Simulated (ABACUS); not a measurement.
FeSi2: single-point calculation (part 1 of 2)

FeSi2 (P1, 3 atoms in the cell), computed with Kohn-Sham DFT of a periodic cell, PBE, PseudoDojo NC SR 0.4.1 PBE standard, spin-polarised (ABACUS 3.10.1).

The structure derives from an entry of the Crystallography Open Database. It belongs to a series of runs on one base structure; here: atoms moved at random by about 0.05 A.

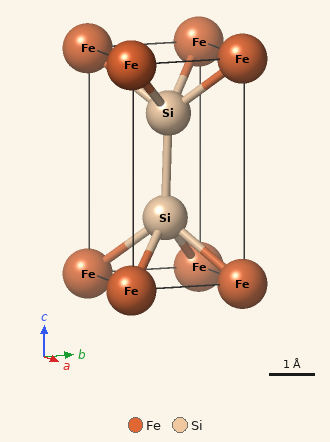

*The structure as given in the input (ball-and-stick view of the cell of the calculation, seen slightly off an axis).*

Near neighbours in the crystal (not all of them lie inside the picture): Fe has 8 Si at 2.25 to 2.40 Å; Si has 4 Fe at 2.25 to 2.40 Å and 1 Si at 2.39 Å.

Input:
```
INPUT_PARAMETERS
suffix              FeSi2
calculation         scf
basis_type          pw
pseudo_dir          ./
symmetry            1
dft_functional      pbe
ecutwfc             90
pseudo_rcut         10
nspin               2
nbands              18
ks_solver           dav
smearing_method     fd
smearing_sigma      0.00367493
scf_thr             1e-08
scf_nmax            100
mixing_type         broyden
mixing_beta         0.4
cal_force           1
cal_stress          1
kpar                4
```

File STRU:
```
ATOMIC_SPECIES
Fe 55.8450 Fe.upf
Si 28.0850 Si.upf

LATTICE_CONSTANT
1.8897261246

LATTICE_VECTORS
2.6840000000 0.0000000000 0.0000000000
0.0000000000 2.6840000000 0.0000000000
0.0000000000 0.0000000000 5.1280000000

ATOMIC_POSITIONS
Direct

Fe
0.0
1
-0.0165630000 -0.0093490000 -0.0041490000 1 1 1 mag 3

Si
0.0
2
0.5145680000 0.5086400000 0.7333640000 1 1 1 mag 0
0.4894970000 0.4897680000 0.2676630000 1 1 1 mag 0
```

File KPT:
```
K_POINTS
0
Gamma
10 10 5 0 0 0
```

Hardware: 4 threads of Intel Xeon (Sapphire Rapids), 192 GiB of memory available, shared host.

Launched with:
```bash
OMP_NUM_THREADS=1 mpirun -np 4 abacus > log
```

What the program printed:
```
ABACUS v3.10.1

               Atomic-orbital Based Ab-initio Computation at UStc

 ------------------------------------------------------------------------------------

 READING GENERAL INFORMATION
                           global_out_dir = OUT.FeSi2/
                           global_in_card = INPUT
                               pseudo_dir = ./
                              orbital_dir =
                                    DSIZE = 4
                                    GSIZE = 1

 READING UNITCELL INFORMATION
                                    ntype = 2
                  lattice constant (Bohr) = 1.88973
              lattice constant (Angstrom) = 1

 READING ATOM TYPE 1
                               atom label = Fe
                      L=0, number of zeta = 1
                      L=1, number of zeta = 1
                      L=2, number of zeta = 1
             number of atom for this type = 1
               magnetization of element 1 = 3

 READING ATOM TYPE 2
                               atom label = Si
                      L=0, number of zeta = 1
                      L=1, number of zeta = 1
                      L=2, number of zeta = 1
             number of atom for this type = 2
               magnetization of element 2 = 0

                        TOTAL ATOM NUMBER = 3
DIRECT COORDINATES
    atom                   x                   y                   z     mag                  vx                  vy                  vz
taud_Fe1            0.9834370000        0.9906510000        0.9958510000  3.0000        0.0000000000        0.0000000000        0.0000000000
taud_Si1            0.5145680000        0.5086400000        0.7333640000  0.0000        0.0000000000        0.0000000000        0.0000000000
taud_Si2            0.4894970000        0.4897680000        0.2676630000  0.0000        0.0000000000        0.0000000000        0.0000000000

                          Volume (Bohr^3) = 249.293
                             Volume (A^3) = 36.9413

 Lattice vectors: (Cartesian coordinate: in unit of a_0)
               +2.684                  +0                  +0
                   +0              +2.684                  +0
                   +0                  +0              +5.128
 Reciprocal vectors: (Cartesian coordinate: in unit of 2 pi/a_0)
            +0.372578                  -0                  +0
                   -0           +0.372578                  -0
                   +0                  -0           +0.195008
 The esolver type has been set to : ksdft_pw

                PAO radial cut off (Bohr) = 10

 Read in pseudopotential file is Fe.upf
                     pseudopotential type = NC
          exchange-correlation functional = PBE
                 nonlocal core correction = 1
                        valence electrons = 16
                                     lmax = 2
                           number of zeta = 4
                     number of projectors = 6
                           L of projector = 0
                           L of projector = 0
                           L of projector = 1
                           L of projector = 1
                           L of projector = 2
                           L of projector = 2
                PAO radial cut off (Bohr) = 10

 Read in pseudopotential file is Si.upf
                     pseudopotential type = NC
          exchange-correlation functional = PBE
                 nonlocal core correction = 1
                        valence electrons = 4
                                     lmax = 2
                           number of zeta = 2
                     number of projectors = 6
                           L of projector = 0
                           L of projector = 0
                           L of projector = 1
                           L of projector = 1
                           L of projector = 2
                           L of projector = 2
     initial pseudo atomic orbital number = 18
 The readin total magnetization is 3

 SETUP THE ELECTRONS NUMBER
            electron number of element Fe = 16
      total electron number of element Fe = 16
            electron number of element Si = 4
      total electron number of element Si = 8
            AUTOSET number of electrons:  = 24
                           occupied bands = 12
                                   NBANDS = 18
                                   NLOCAL = 27

%%%%%%%%%%%%%%%%%%%%%%%%%%%%%%%%%%%%%%%%%%%%%%%%%%%%%%%%%%%%%%%%%%%%%%%%%%%%%%%%%%%%%%%%%%%%%%%%%%%%%%%%%%
 Warning: the number of valence electrons in pseudopotential > 8 for Fe: [Ar] 3d6 4s2
 Pseudopotentials with additional electrons can yield (more) accurate outcomes, but may be less efficient.
 If you're confident that your chosen pseudopotential is appropriate, you can safely ignore this warning.
%%%%%%%%%%%%%%%%%%%%%%%%%%%%%%%%%%%%%%%%%%%%%%%%%%%%%%%%%%%%%%%%%%%%%%%%%%%%%%%%%%%%%%%%%%%%%%%%%%%%%%%%%%

 SETUP THE PLANE WAVE BASIS
 energy cutoff for charge/potential (unit:Ry) = 360
            fft grid for charge/potential = [ 32, 32, 60 ]
                        fft grid division = [ 1, 1, 1 ]
        big fft grid for charge/potential = [ 32, 32, 60 ]
                                     nbxx = 61440
                                     nrxx = 61440

 SETUP PLANE WAVES FOR CHARGE/POTENTIAL
                    number of plane waves = 28807
                         number of sticks = 749

 PARALLEL PW FOR CHARGE/POTENTIAL
     PROC   COLUMNS(POT)             PW
        1            749          28807
 --------------- sum -------------------
        1            749          28807
                            number of |g| = 1897
                                  max |g| = 32.563
                                  min |g| = 0

----------- Double Check Mixing Parameters Begin ------------
mixing_type: broyden
mixing_beta: 0.4
mixing_gg0: 1
mixing_gg0_min: 0.1
mixing_beta_mag: 1.6
mixing_gg0_mag: 0
mixing_ndim: 8
----------- Double Check Mixing Parameters End ------------

 LATTICE VECTORS: (CARTESIAN COORDINATE: IN UNIT OF A0)
               +2.684                  +0                  +0
                   +0              +2.684                  +0
                   +0                  +0              +5.128
                       right hand lattice = 1
                                   NORM_A = 2.684
                                   NORM_B = 2.684
                                   NORM_C = 5.128
                           ALPHA (DEGREE) = 90
                           BETA  (DEGREE) = 90
                           GAMMA (DEGREE) = 90

 The lattice vectors have been changed (STRU_SIMPLE.cif)

(for optimal symmetric configuration:)
                             BRAVAIS TYPE = 5
                     BRAVAIS LATTICE NAME = 05. Tetrogonal P (simple)
                                    ibrav = 5
                                    IBRAV = 5
                                  BRAVAIS = SIMPLE TETROGONAL CELL
                       LATTICE CONSTANT A = 2.684
                                C/A RATIO = 1.91058
Original cell was already a primitive cell.
                        ROTATION MATRICES = 16
              PURE POINT GROUP OPERATIONS = 1
                   SPACE GROUP OPERATIONS = 1
                              POINT GROUP = C_1
               POINT GROUP IN SPACE GROUP = C_1

 SETUP K-POINTS
                                    nspin = 2
                   Input type of k points = Monkhorst-Pack(Gamma)
                                   nkstot = 500
                       right hand lattice = 1
(for reciprocal lattice: )
                             BRAVAIS TYPE = 5
                     BRAVAIS LATTICE NAME = 05. Tetrogonal P (simple)
                                    ibrav = 5
                       right hand lattice = 1
(for k-lattice: )
                             BRAVAIS TYPE = 5
                     BRAVAIS LATTICE NAME = 05. Tetrogonal P (simple)
                                    ibrav = 5
                       right hand lattice = 1
                        ROTATION MATRICES = 16
                               nkstot_ibz = 252
K-POINTS REDUCTION ACCORDING TO SYMMETRY
     IBZ    DIRECT_X    DIRECT_Y    DIRECT_Z  WEIGHT  ibz2bz
       1  0.00000000  0.00000000  0.00000000  0.0020       0
       2  0.10000000  0.00000000  0.00000000  0.0040       1
       3  0.20000000  0.00000000  0.00000000  0.0040       2
       4  0.30000000  0.00000000  0.00000000  0.0040       3
       5  0.40000000  0.00000000  0.00000000  0.0040       4
       6  0.50000000  0.00000000  0.00000000  0.0020       5
       7  0.00000000  0.10000000  0.00000000  0.0040      10
       8  0.10000000  0.10000000  0.00000000  0.0040      11
       9  0.20000000  0.10000000  0.00000000  0.0040      12
      10  0.30000000  0.10000000  0.00000000  0.0040      13
      11  0.40000000  0.10000000  0.00000000  0.0040      14
      12  0.50000000  0.10000000  0.00000000  0.0040      15
      13  0.40000000 -0.10000000  0.00000000  0.0040      16
      14  0.30000000 -0.10000000  0.00000000  0.0040      17
      15  0.20000000 -0.10000000  0.00000000  0.0040      18
      16 -0.10000000  0.10000000  0.00000000  0.0040      19
      17  0.00000000  0.20000000  0.00000000  0.0040      20
      18  0.10000000  0.20000000  0.00000000  0.0040      21
      19  0.20000000  0.20000000  0.00000000  0.0040      22
      20  0.30000000  0.20000000  0.00000000  0.0040      23
      21  0.40000000  0.20000000  0.00000000  0.0040      24
      22  0.50000000  0.20000000  0.00000000  0.0040      25
      23  0.40000000 -0.20000000  0.00000000  0.0040      26
      24  0.30000000 -0.20000000  0.00000000  0.0040      27
      25 -0.20000000  0.20000000  0.00000000  0.0040      28
      26 -0.10000000  0.20000000  0.00000000  0.0040      29
      27  0.00000000  0.30000000  0.00000000  0.0040      30
      28  0.10000000  0.30000000  0.00000000  0.0040      31
      29  0.20000000  0.30000000  0.00000000  0.0040      32
      30  0.30000000  0.30000000  0.00000000  0.0040      33
[... 222 further k points ...]

                               nkstot now = 252
[... K-POINTS DIRECT COORDINATES: 252 rows ...]

           k-point number in this process = 63
       minimum distributed K point number = 63
[... stars of the k points ...]
                             nks(nspin=2) = 126
                          nkstot(nspin=2) = 504

[... K-POINTS CARTESIAN COORDINATES: 126 rows ...]

[... K-POINTS DIRECT COORDINATES: 126 rows ...]

 SETUP PLANE WAVES FOR WAVE FUNCTIONS
     energy cutoff for wavefunc (unit:Ry) = 90
              fft grid for wave functions = [ 32, 32, 60 ]
                    number of plane waves = 4675
                         number of sticks = 221

 PARALLEL PW FOR WAVE FUNCTIONS
     PROC   COLUMNS(POT)             PW
        1            221           4675
 --------------- sum -------------------
        1            221           4675

 SETUP NONLOCAL PSEUDOPOTENTIALS IN PLANE WAVE BASIS
 Fe non-local projectors:
 projector 1 L=0
 projector 2 L=0
 projector 3 L=1
 projector 4 L=1
 projector 5 L=2
 projector 6 L=2
 Si non-local projectors:
 projector 1 L=0
 projector 2 L=0
 projector 3 L=1
 projector 4 L=1
 projector 5 L=2
 projector 6 L=2
      TOTAL NUMBER OF NONLOCAL PROJECTORS = 54

 Init Non-Local PseudoPotential table :
 Init Non-Local-Pseudopotential done.

                                     npwx = 3620

 Make real space PAO into reciprocal space.
       max mesh points in Pseudopotential = 1001
     dq(describe PAO in reciprocal space) = 0.01
                                    max q = 1143

 number of pseudo atomic orbitals for Fe is 4
WARNING: norm of atomic wavefunction # 4 of atomic type Fe is 0.999905, renormalized

 number of pseudo atomic orbitals for Si is 2
WARNING: norm of atomic wavefunction # 2 of atomic type Si is 0.999847, renormalized

 -------------------------------------------
 SELF-CONSISTENT
 -------------------------------------------
                                 init_chg = atomic

 PW ALGORITHM --------------- ION=   1  ELEC=   1--------------------------------
          total magnetism (Bohr mag/cell) = 0.9737
       absolute magnetism (Bohr mag/cell) = 1.31313
                        nelec for spin up = 12.4868
                      nelec for spin down = 11.5132

 Density error is 0.855682519191
                          Error Threshold = 0.01
----------------------------------------------------------
     Energy           Rydberg                 eV
----------------------------------------------------------
 E_KohnSham     -267.4225522141      -3638.4704838144
 E_Harris       -251.7039415492      -3424.6078141274
 E_Fermi        0.9781535090         13.3084612414
----------------------------------------------------------

 PW ALGORITHM --------------- ION=   1  ELEC=   2--------------------------------
          total magnetism (Bohr mag/cell) = 0.0509993692091
       absolute magnetism (Bohr mag/cell) = 0.346149774557
                        nelec for spin up = 12.0254996846
                      nelec for spin down = 11.9745003154

 Density error is 1.55300909081
                          Error Threshold = 0.00356534382996
----------------------------------------------------------
     Energy           Rydberg                 eV
----------------------------------------------------------
 E_KohnSham     -267.5123969441      -3639.6928840780
 E_Harris       -291.2736076127      -3962.9807405494
 E_Fermi        1.1670216500         15.8781441300
----------------------------------------------------------

 PW ALGORITHM --------------- ION=   1  ELEC=   3--------------------------------
          total magnetism (Bohr mag/cell) = 0.166378868396
       absolute magnetism (Bohr mag/cell) = 0.344460443372
                        nelec for spin up = 12.0831894342
                      nelec for spin down = 11.9168105658

 Density error is 0.0270148227045
                          Error Threshold = 0.00356534382996
----------------------------------------------------------
     Energy           Rydberg                 eV
----------------------------------------------------------
 E_KohnSham     -267.6718420799      -3641.8622464425
 E_Harris       -266.1966768563      -3621.7915939104
 E_Fermi        1.0424845616         14.1837301153
----------------------------------------------------------
```
